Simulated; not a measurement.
# 64-atom supercell of chalcopyrite CdSiP2

Wanted: energy, pressure and frontier levels of the defect-free cell (PBEsol, HSE06 and r²SCAN).

Program: an electronic-structure code, PAW, plane waves. These are calculated values, not measurements.

**Experimental background.**

From “Uncovering a Vital Band Gap Mechanism of Pnictides”, 2022, pmc:9109059, for a bulk crystal of Cd16Si16P32: band gap 2.15 eV.

The runs below are set against these values where they give the same quantity.

## (1) Starting point

64 atoms (16 Cd, 16 Si, 32 P); a = 11.289 Å, b = 11.289 Å, c = 10.501 Å, α = 90.00°, β = 90.00°, γ = 90.00°.

The runs, in order: (2) PBEsol cell relaxation at the single k point (½, ½, ½), on 1 × data-centre GPU with 8 threads; (3) HSE06 single point at the Γ point alone, on 1 × data-centre GPU with 8 threads; (4) r²SCAN single point at the Γ point alone, on 1 × data-centre GPU with 8 threads.

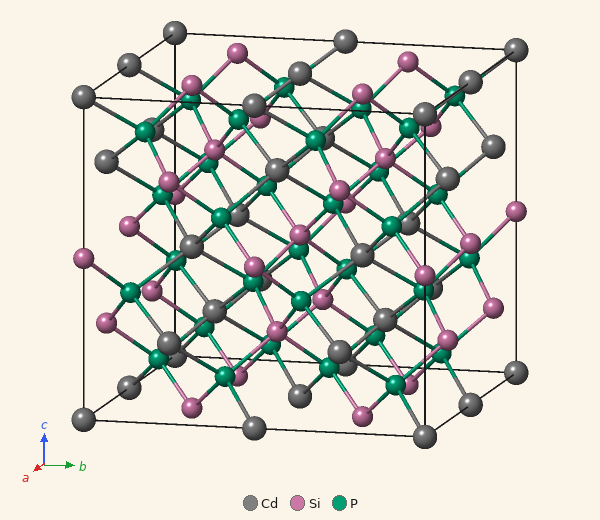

Start, viewed slightly off an axis; cadmium grey, silicon pink, phosphorus teal. Atoms on faces are repeated.

## (2) Relaxing cell and atoms with PBEsol

in.yaml reads:

```yaml
crystal:
  lattice:
    - [11.289455, -0.000062, -0.000028]
    - [-0.000062, 11.289455, -0.000028]
    - [-0.000025, -0.000025, 10.500629]
  atoms:
    - { symbol: Cd, position: [0.000000, 0.000000, 0.000000] }
    - { symbol: Cd, position: [0.000000, 0.500000, 0.000000] }
    - { symbol: Cd, position: [0.500000, 0.000000, 0.000000] }
    - { symbol: Cd, position: [0.500000, 0.500000, 0.000000] }
    - { symbol: Cd, position: [0.000000, 0.249999, 0.249998] }
    - { symbol: Cd, position: [0.000000, 0.749999, 0.249998] }
    - { symbol: Cd, position: [0.500000, 0.249999, 0.249998] }
    - { symbol: Cd, position: [0.500000, 0.749999, 0.249998] }
    - { symbol: Cd, position: [0.250000, 0.000000, 0.749998] }
    - { symbol: Cd, position: [0.250000, 0.500000, 0.749998] }
    - { symbol: Cd, position: [0.750000, 0.000000, 0.749998] }
    - { symbol: Cd, position: [0.750000, 0.500000, 0.749998] }
    - { symbol: Cd, position: [0.249999, 0.250000, 0.499998] }
    - { symbol: Cd, position: [0.249999, 0.750000, 0.499998] }
    - { symbol: Cd, position: [0.749999, 0.250000, 0.499998] }
    - { symbol: Cd, position: [0.749999, 0.750000, 0.499998] }
    - { symbol: Si, position: [0.000000, 0.000000, 0.500000] }
    - { symbol: Si, position: [0.000000, 0.500000, 0.500000] }
    - { symbol: Si, position: [0.500000, 0.000000, 0.500000] }
    - { symbol: Si, position: [0.500000, 0.500000, 0.500000] }
    - { symbol: Si, position: [0.250000, 0.000000, 0.250000] }
    - { symbol: Si, position: [0.250000, 0.500000, 0.250000] }
    - { symbol: Si, position: [0.750000, 0.000000, 0.250000] }
    - { symbol: Si, position: [0.750000, 0.500000, 0.250000] }
    - { symbol: Si, position: [0.250000, 0.250000, 0.000000] }
    - { symbol: Si, position: [0.250000, 0.750000, 0.000000] }
    - { symbol: Si, position: [0.750000, 0.250000, 0.000000] }
    - { symbol: Si, position: [0.750000, 0.750000, 0.000000] }
    - { symbol: Si, position: [0.000000, 0.250000, 0.750000] }
    - { symbol: Si, position: [0.000000, 0.750000, 0.750000] }
    - { symbol: Si, position: [0.500000, 0.250000, 0.750000] }
    - { symbol: Si, position: [0.500000, 0.750000, 0.750000] }
    - { symbol: P, position: [0.146329, 0.125000, 0.125001] }
    - { symbol: P, position: [0.146329, 0.625000, 0.125001] }
    - { symbol: P, position: [0.646329, 0.125000, 0.125001] }
    - { symbol: P, position: [0.646329, 0.625000, 0.125001] }
    - { symbol: P, position: [0.103671, 0.125000, 0.625001] }
    - { symbol: P, position: [0.103671, 0.625000, 0.625001] }
    - { symbol: P, position: [0.603671, 0.125000, 0.625001] }
    - { symbol: P, position: [0.603671, 0.625000, 0.625001] }
    - { symbol: P, position: [0.353671, 0.375000, 0.125001] }
    - { symbol: P, position: [0.353671, 0.875000, 0.125001] }
    - { symbol: P, position: [0.853671, 0.375000, 0.125001] }
    - { symbol: P, position: [0.853671, 0.875000, 0.125001] }
    - { symbol: P, position: [0.375000, 0.103671, 0.375001] }
    - { symbol: P, position: [0.375000, 0.603671, 0.375001] }
    - { symbol: P, position: [0.875000, 0.103671, 0.375001] }
    - { symbol: P, position: [0.875000, 0.603671, 0.375001] }
    - { symbol: P, position: [0.125000, 0.396329, 0.375001] }
    - { symbol: P, position: [0.125000, 0.896329, 0.375001] }
    - { symbol: P, position: [0.625000, 0.396329, 0.375001] }
    - { symbol: P, position: [0.625000, 0.896329, 0.375001] }
    - { symbol: P, position: [0.125000, 0.353671, 0.875001] }
    - { symbol: P, position: [0.125000, 0.853671, 0.875001] }
    - { symbol: P, position: [0.625000, 0.353671, 0.875001] }
    - { symbol: P, position: [0.625000, 0.853671, 0.875001] }
    - { symbol: P, position: [0.396329, 0.375000, 0.625001] }
    - { symbol: P, position: [0.396329, 0.875000, 0.625001] }
    - { symbol: P, position: [0.896329, 0.375000, 0.625001] }
    - { symbol: P, position: [0.896329, 0.875000, 0.625001] }
    - { symbol: P, position: [0.375000, 0.146329, 0.875001] }
    - { symbol: P, position: [0.375000, 0.646329, 0.875001] }
    - { symbol: P, position: [0.875000, 0.146329, 0.875001] }
    - { symbol: P, position: [0.875000, 0.646329, 0.875001] }
kpoints:
  mp_grid: { grid: [1, 1, 1], shift: [0.5, 0.5, 0.5] }
hamiltonian:
  xc: pbesol
scf:
  occupations: { method: fermi_dirac, width: 0.01 }
relax:
  f_tol: 0.03
  max_steps: 80
  escape_saddle: false
  adjacent_minimum: "off"
  cell: { fix: [alpha, beta, gamma] }
output:
  forces: true
  eigenvalues: true
  populations: true
```

The program printed:

```text
Pseudopotentials: kind: paw
Functional definition: PBEsol
  exchange = pbesol_x
  correlation = pbesol_c
Crystal: 64 atoms, lattice volume = 1338.324 Å³
Basis set: ecut = 420 eV, 26127 PW (Γ), exchange–correlation on 160×160×144 points (8 copies of the dense FFT grid, shifted against one another)
Bands: 336, of which v1, the nominal top of the filled ones, is band 272 counted from 1 (271 counted from 0)
Symmetry: 16 space group operations
k-points: 1
Non-local potential: Cd, projectors of the file, l = 0: 3, l = 1: 2, l = 2: 2, l = 3: 1
Non-local potential: Si, projectors of the file, l = 0: 2, l = 1: 2, l = 2: 2
Non-local potential: P, projectors of the file, l = 0: 2, l = 1: 2, l = 2: 2
PAW form: soft (Blöchl's): semilocal exchange-correlation on the pseudo side does not see the compensation charge
PAW frozen core: Cd, regenerated for the run's functional, and the local potential with it (the file was generated under x = pbe(κ = 0.804, μ = 0.2195149727645171), c = pbe(β = 0.06672455060314922))
PAW frozen core: Si, regenerated for the run's functional, and the local potential with it (the file was generated under x = pbe(κ = 0.804, μ = 0.2195149727645171), c = pbe(β = 0.06672455060314922))
PAW frozen core: P, regenerated for the run's functional, and the local potential with it (the file was generated under x = pbe(κ = 0.804, μ = 0.2195149727645171), c = pbe(β = 0.06672455060314922))
PAW one-centre angular grid: Cd, 590 points (default); XC on 64 Gauss nodes
PAW one-centre angular grid: Si, 110 points (default); XC on 64 Gauss nodes
PAW one-centre angular grid: P, 110 points (default); XC on 64 Gauss nodes
Initial density: superposition of atomic densities (neutral atoms: chi_scale 0, normalization atom), corrected by the library's trained network
Initial wavefunctions: pseudopotential atomic-orbital guess
Functional: x = pbesol(κ = 0.804, μ = 0.12345679012345678), c = pbesol(β = 0.046)
SCF iter   1: F=—  HF=-164580.881339 eV  |F-HF|=—  |Δ(HF+E_count)|=         —  Δρ=3.64e-3  dr2=1.72e-1  ethr=1.77e-3  ⟨swp⟩=9.0  Hψ=1557  notcnv=0  defer=9
preconditioner: auto → Resta (q_TF=auto, 2.348 Å⁻¹)  ε∞=5.6  [insulator: Δε(μ)=2.495 eV  Ē_g=9.620 eV  σ=0.010 eV  W_gap=1.00  n_scr=286 (ndim 8)  ℏωp=20.7 eV  f_vac=0.000  D(μ)=0.00/eV (n_scr^D=0)  ε∞_Penn≈5.6]
SCF iter   2: F=—  HF=-164580.812795 eV  |F-HF|=—  |Δ(HF+E_count)|=   6.85e-2  Δρ=1.34e-3  dr2=2.97e-2  ethr=3.17e-5  ⟨swp⟩=3.0  Hψ=593  notcnv=0  defer=48
SCF iter   3: F=—  HF=-164580.812891 eV  |F-HF|=—  |Δ(HF+E_count)|=   9.64e-5  Δρ=4.44e-4  dr2=4.05e-3  ethr=5.47e-6  ⟨swp⟩=2.0  Hψ=376  notcnv=0  defer=48
SCF iter   4: F=—  HF=-164580.819481 eV  |F-HF|=—  |Δ(HF+E_count)|=   6.59e-3  Δρ=1.10e-4  dr2=1.74e-4  ethr=7.44e-7  ⟨swp⟩=2.0  Hψ=496  notcnv=0  defer=48
SCF iter   5: F=—  HF=-164580.804847 eV  |F-HF|=—  |Δ(HF+E_count)|=   1.46e-2  Δρ=2.35e-5  dr2=1.13e-5  ethr=3.19e-8  ⟨swp⟩=2.0  Hψ=376  notcnv=0  defer=48
SCF iter   6: F=—  HF=-164580.811527 eV  |F-HF|=—  |Δ(HF+E_count)|=   6.68e-3  Δρ=6.00e-6  dr2=3.80e-7  ethr=2.07e-9  ⟨swp⟩=2.0  Hψ=496  notcnv=0  defer=48
SCF iter   7: F=-164580.811527 eV  HF=-164580.811527 eV  |F-HF|=1.21e-8  |Δ(HF+E_count)|=   3.47e-7  Δρ=1.11e-6  dr2=1.67e-8  ethr=1.84e-11  ⟨swp⟩=16.0  Hψ=1595  notcnv=0
SCF 1 converged in 7 iterations: F = -164580.811527 eV  dr2 = 1.67e-8
relax step   1: F+E_penalty+E_count = -164580.81152697 eV  Δ(F+E_penalty+E_count) = +0.000e0 eV  max|allowed force component| = 1.912e-1 eV/Å  Δτ_max = 0.0000 Å  P = +0.290 GPa  Ω = 1338.324 Å³  fix = [alpha, beta, gamma]  reactions: alpha -0.000, beta -0.000, gamma -0.000 GPa/rad  (7 SCF iters, dr2 threshold 1.00e-7 eV, accepted)
[... 12 lines left out ...]
relax step   2: F+E_penalty+E_count = -164580.92051951 eV  Δ(F+E_penalty+E_count) = -1.090e-1 eV  max|allowed force component| = 5.477e-2 eV/Å  Δτ_max = 0.0146 Å  P = -0.161 GPa  Ω = 1346.095 Å³  energy of the carried Pulay correction = -1.551e-3 eV  fix = [alpha, beta, gamma]  reactions: alpha -0.000, beta -0.000, gamma -0.000 GPa/rad  (5 SCF iters, dr2 threshold 2.28e-6 eV, accepted)
[... 10 lines left out ...]
relax step   3: F+E_penalty+E_count = -164580.93374087 eV  Δ(F+E_penalty+E_count) = -1.322e-2 eV  max|allowed force component| = 3.531e-3 eV/Å  Δτ_max = 0.0052 Å  P = +0.087 GPa  Ω = 1341.978 Å³  energy of the carried Pulay correction = -7.303e-4 eV  fix = [alpha, beta, gamma]  reactions: alpha -0.000, beta -0.000, gamma -0.001 GPa/rad  (6 SCF iters, dr2 threshold 2.70e-7 eV, accepted)
[... 10 lines left out ...]
relax step   4: F+E_penalty+E_count = -164580.93389559 eV  Δ(F+E_penalty+E_count) = -1.547e-4 eV  max|allowed force component| = 3.543e-3 eV/Å  Δτ_max = 0.0007 Å  P = +0.003 GPa  Ω = 1343.489 Å³  energy of the carried Pulay correction = -1.032e-3 eV  fix = [alpha, beta, gamma]  reactions: alpha -0.000, beta -0.000, gamma -0.001 GPa/rad  (5 SCF iters, dr2 threshold 2.50e-8 eV, accepted)
[... 9 lines left out ...]
relax step   5: F+E_penalty+E_count = -164580.93548931 eV  Δ(F+E_penalty+E_count) = -1.594e-3 eV  max|allowed force component| = 3.527e-3 eV/Å  Δτ_max = 0.0000 Å  P = +0.004 GPa  Ω = 1343.489 Å³  fix = [alpha, beta, gamma]  reactions: alpha -0.000, beta -0.000, gamma -0.001 GPa/rad  stress off target by 9.37e-3 GPa on what of the cell is left free  SCF on the basis re-selected at this cell (its en [...]
SCF converged after 5 iterations
Free energy (F): -164580.935489 eV
Harris-Foulkes:  -164580.935489 eV  (|F-HF|=5.82e-11)
Internal energy: -164580.935489 eV  (E = F + TS)
E sigma→0 (E₀):  -164580.935489 eV
Fermi energy:    8.546901 eV
--- Per-component energies (eV) ---
  E_band       = -7756.054848
  E_kinetic    = 10995.354118
  E_local      = -71101.295268  (includes V_loc(G=0)·N_el)
  E_nonlocal   = 2069.096434
  E_hartree    = 32708.479801
  E_xc         = -5648.905744
  E_vxc        = -6247.467804  (∫ρ·V_xc dr)
  E_paw        = -89919.575472  (= ΣΔE_a)
  E_vpaw       = -8888.703227  (= ΣTr[D̂ρ^β])
  E_aug_tail   = 0.000393  (compensation charges beyond the density's cutoff)
  E_ewald      = -43691.541151
  E_core_change = 7.451400  (= ΣΔE_core)
  E_smearing   = -0.000000  (= −TS)
  E_closure    = 0.000000  (closes the sum)
  Σ components = -164580.935489   (vs F -164580.935489, Δ=0.00e0)
--- Forces (eV/Å), atoms counted from 1 ---
  atom   1  Cd     0.00000092     0.00000154    -0.00000410
  atom   2  Cd     0.00000092     0.00000154    -0.00000410
  atom   3  Cd     0.00000092     0.00000154    -0.00000410
  atom   4  Cd     0.00000092     0.00000154    -0.00000410
  atom   5  Cd     0.00000154     0.00000092    -0.00000410
  atom   6  Cd     0.00000154     0.00000092    -0.00000410
  atom   7  Cd     0.00000154     0.00000092    -0.00000410
  atom   8  Cd     0.00000154     0.00000092    -0.00000410
  atom   9  Cd     0.00000154     0.00000092    -0.00000410
  atom  10  Cd     0.00000154     0.00000092    -0.00000410
  atom  11  Cd     0.00000154     0.00000092    -0.00000410
  atom  12  Cd     0.00000154     0.00000092    -0.00000410
  atom  13  Cd     0.00000092     0.00000154    -0.00000410
  atom  14  Cd     0.00000092     0.00000154    -0.00000410
  atom  15  Cd     0.00000092     0.00000154    -0.00000410
  atom  16  Cd     0.00000092     0.00000154    -0.00000410
  atom  17  Si    -0.00000030    -0.00000238     0.00000605
  atom  18  Si    -0.00000030    -0.00000238     0.00000605
  atom  19  Si    -0.00000030    -0.00000238     0.00000605
  atom  20  Si    -0.00000030    -0.00000238     0.00000605
  atom  21  Si    -0.00000238    -0.00000030     0.00000605
  atom  22  Si    -0.00000238    -0.00000030     0.00000605
  atom  23  Si    -0.00000238    -0.00000030     0.00000605
  atom  24  Si    -0.00000238    -0.00000030     0.00000605
  atom  25  Si    -0.00000030    -0.00000238     0.00000605
  atom  26  Si    -0.00000030    -0.00000238     0.00000605
  atom  27  Si    -0.00000030    -0.00000238     0.00000605
  atom  28  Si    -0.00000030    -0.00000238     0.00000605
  atom  29  Si    -0.00000238    -0.00000030     0.00000605
  atom  30  Si    -0.00000238    -0.00000030     0.00000605
  atom  31  Si    -0.00000238    -0.00000030     0.00000605
  atom  32  Si    -0.00000238    -0.00000030     0.00000605
  atom  33  P     -0.00352700     0.00001648    -0.00000402
  atom  34  P     -0.00352700     0.00001648    -0.00000402
  atom  35  P     -0.00352700     0.00001648    -0.00000402
  atom  36  P     -0.00352700     0.00001648    -0.00000402
  atom  37  P      0.00352461    -0.00001394     0.00000209
  atom  38  P      0.00352461    -0.00001394     0.00000209
  atom  39  P      0.00352461    -0.00001394     0.00000209
  atom  40  P      0.00352461    -0.00001394     0.00000209
  atom  41  P      0.00352461    -0.00001394     0.00000209
  atom  42  P      0.00352461    -0.00001394     0.00000209
  atom  43  P      0.00352461    -0.00001394     0.00000209
  atom  44  P      0.00352461    -0.00001394     0.00000209
  atom  45  P     -0.00001394     0.00352461     0.00000209
  atom  46  P     -0.00001394     0.00352461     0.00000209
  atom  47  P     -0.00001394     0.00352461     0.00000209
  atom  48  P     -0.00001394     0.00352461     0.00000209
  atom  49  P      0.00001648    -0.00352700    -0.00000402
  atom  50  P      0.00001648    -0.00352700    -0.00000402
  atom  51  P      0.00001648    -0.00352700    -0.00000402
  atom  52  P      0.00001648    -0.00352700    -0.00000402
  atom  53  P     -0.00001394     0.00352461     0.00000209
  atom  54  P     -0.00001394     0.00352461     0.00000209
  atom  55  P     -0.00001394     0.00352461     0.00000209
  atom  56  P     -0.00001394     0.00352461     0.00000209
  atom  57  P     -0.00352700     0.00001648    -0.00000402
  atom  58  P     -0.00352700     0.00001648    -0.00000402
  atom  59  P     -0.00352700     0.00001648    -0.00000402
  atom  60  P     -0.00352700     0.00001648    -0.00000402
  atom  61  P      0.00001648    -0.00352700    -0.00000402
  atom  62  P      0.00001648    -0.00352700    -0.00000402
  atom  63  P      0.00001648    -0.00352700    -0.00000402
  atom  64  P      0.00001648    -0.00352700    -0.00000402
  max |Σ_I F_I| component: 6.00e-7 eV/Å
--- Stress (GPa, compression-positive) ---
        0.009373       0.000508       0.000246
        0.000508       0.009373       0.000246
        0.000246       0.000246      -0.005766
  P = ⅓ Tr σ = 0.0043 GPa (0.043 kbar)
--- Band table (eV) ---
  k-point 0: bands = [... 260 lower levels ..., "7.0340", "7.0340", "7.0340", "7.0340", "7.3218", "7.3218", "7.3219", "7.3219", "7.3219", "7.3219", "7.3219", "7.3219", "9.7719", "9.7719", "9.7719", "9.7719", "9.7720", "9.7720", "9.7720", "9.7720", "9.8276", "9.8276", "9.8277", "9.8277", ... 52 higher levels ...]
--- Relaxed structure (4 steps of the walk, 4 accepted, 1 SCFs on fresh bases) ---
  F+E_penalty+E_count = -164580.93548931 eV   max|allowed force component| = 3.527e-3 eV/Å   (the final SCF, on the basis selected at the relaxed cell)
  cell:  # Å, volume = 1343.4888 Å³
    - [11.405194262303922, -6.263562092075651e-5, -2.754564944058077e-5]
    - [-6.263562092075651e-5, 11.405194262303922, -2.754564944058077e-5]
    - [-2.5261113563453052e-5, -2.5261113563453052e-5, 10.328296334686403]
  atoms:
    - { symbol: Cd, position: [-5.814399102549293e-7, -1.999103940795787e-7, -5.803506155943633e-7] }
    - { symbol: Cd, position: [-5.814399102549298e-7, 0.49999980008960593, -5.80350615594364e-7] }
[... 62 atoms left out; the next input holds them all, rounded ...]
--- Löwdin populations: 64 sites ---
  site symbol       q [e]
     0     Cd     18.7816
     1     Cd     18.7816
     2     Cd     18.7816
     3     Cd     18.7816
     4     Cd     18.7816
     5     Cd     18.7816
     6     Cd     18.7816
     7     Cd     18.7816
     8     Cd     18.7816
     9     Cd     18.7816
    10     Cd     18.7816
    11     Cd     18.7816
    12     Cd     18.7816
    13     Cd     18.7816
    14     Cd     18.7816
    15     Cd     18.7816
    16     Si      3.6104
    17     Si      3.6104
    18     Si      3.6104
    19     Si      3.6104
    20     Si      3.6104
    21     Si      3.6104
    22     Si      3.6104
    23     Si      3.6104
    24     Si      3.6104
    25     Si      3.6104
    26     Si      3.6104
    27     Si      3.6104
    28     Si      3.6104
    29     Si      3.6104
    30     Si      3.6104
    31     Si      3.6104
    32      P      5.6195
    33      P      5.6195
    34      P      5.6195
    35      P      5.6195
    36      P      5.6195
    37      P      5.6195
    38      P      5.6195
    39      P      5.6195
    40      P      5.6195
    41      P      5.6195
    42      P      5.6195
    43      P      5.6195
    44      P      5.6195
    45      P      5.6195
    46      P      5.6195
    47      P      5.6195
    48      P      5.6195
    49      P      5.6195
    50      P      5.6195
    51      P      5.6195
    52      P      5.6195
    53      P      5.6195
    54      P      5.6195
    55      P      5.6195
    56      P      5.6195
    57      P      5.6195
    58      P      5.6195
    59      P      5.6195
    60      P      5.6195
    61      P      5.6195
    62      P      5.6195
    63      P      5.6195
  spilling = 0.010857 (of n_electrons = 544.000000)
```

Run time: 8.3 s. Hardware: 1 × data-centre GPU with 8 threads, shared host; peak host memory 2.2 GiB.

Step by step (solves on a freshly chosen basis count as rows, and their energies jump a little):

```csv
accepted step,energy change (eV),largest force component (eV/Å),SCF cycles,pressure (GPa)
1,0.000,0.191,7,0.29
2,-0.109,0.055,5,-0.16
3,-0.122,0.004,6,0.09
4,-0.122,0.004,5,0.00
5,-0.124,0.004,5,0.00
```

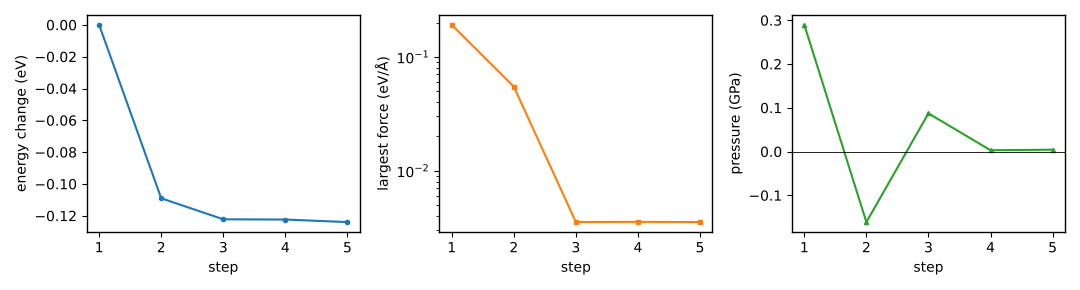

Energy, largest force component and pressure along the relaxation.

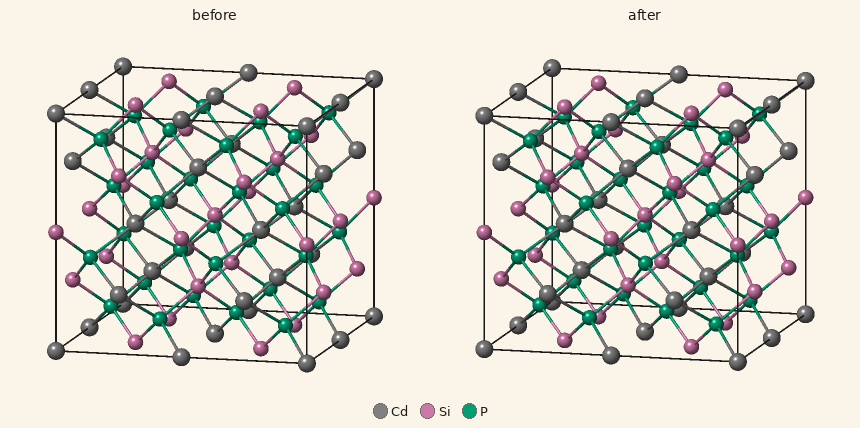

The cell before and after the relaxation.

|  | before | after | change |
| --- | --- | --- | --- |
| a (Å) | 11.289 | 11.405 | +1.03 % |
| b (Å) | 11.289 | 11.405 | +1.03 % |
| c (Å) | 10.501 | 10.328 | -1.64 % |
| volume (Å³/atom) | 20.911 | 20.992 | +0.39 % |

Bond lengths by pair after relaxation (within a distance cut, which drops stretched bonds):

```csv
pair,count,mean (Å),spread (Å),least,most
Cd–P,64,2.560,0.000,2.560,2.560
P–Si,64,2.247,0.000,2.247,2.247
```

Top filled level 7.322 eV, lowest empty level 9.772 eV: 2.45 eV apart at the single k point (½, ½, ½).

(Continued in part 2 of 3.)
